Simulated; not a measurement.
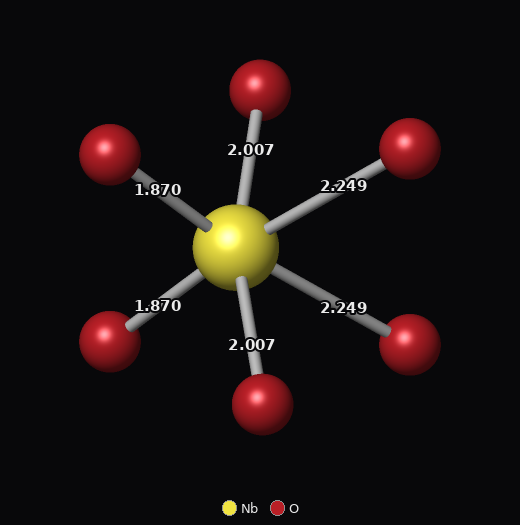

The surroundings of site Nb1 (at 0.000, 0.500, 0.494) in KNbO3 in space group Amm2, with bond lengths in Å.

The cell is taken from the geometry relaxed with DFT, PBE, plane waves, PAW.

```
K Nb O
1.0
     3.98280    0.00000    0.00000
     0.00000    5.79321    0.00000
     0.00000    0.00000    5.82942
K Nb O
2 2 6
Direct
  0.50000 0.50000 0.00960
  0.50000 0.00000 0.50960
  0.00000 0.50000 0.49387
  0.00000 0.00000 0.99387
  0.50000 0.50000 0.53639
  0.00000 0.75591 0.78407
  0.00000 0.24409 0.78407
  0.50000 0.00000 0.03639
  0.00000 0.25591 0.28407
  0.00000 0.74409 0.28407
```

Bond valence s = exp((R0 − d)/b), R0 fitted to published crystal structures with b = 0.37 Å; R0 in Å: Nb5+–O 1.908.

Question: Calculate the bond-valence sum of Nb1 from the bonds drawn.

Answer: 2 × 1.108 + 2 × 0.765 + 2 × 0.398 = 4.54 v.u., against a formal valence of 5: underbonded (bonds long for this ion) by 0.46.

Further R0 (Å): K+–O 2.088.

Question: And over the whole structure?

Answer:
```tsv
site	x, y, z	formal valence	bond-valence sum	difference
K1	0.500, 0.500, 0.010	+1	1.45	0.45
Nb1	0.000, 0.500, 0.494	+5	4.57	-0.43
O1	0.500, 0.500, 0.536	−2	2.00	0.00
O2	0.000, 0.756, 0.784	−2	2.01	0.01
```

These sums include all anions within 5 Å. The global instability index (root mean square of the differences over all atoms) is 0.28 v.u.: above 0.2, which by the usual rule of thumb marks a strained structure, or a parameter that doesn't suit the bond. Cells relaxed with PBE tend to have slightly long bonds, which would lower such sums; a cell held at other lengths needn't follow.
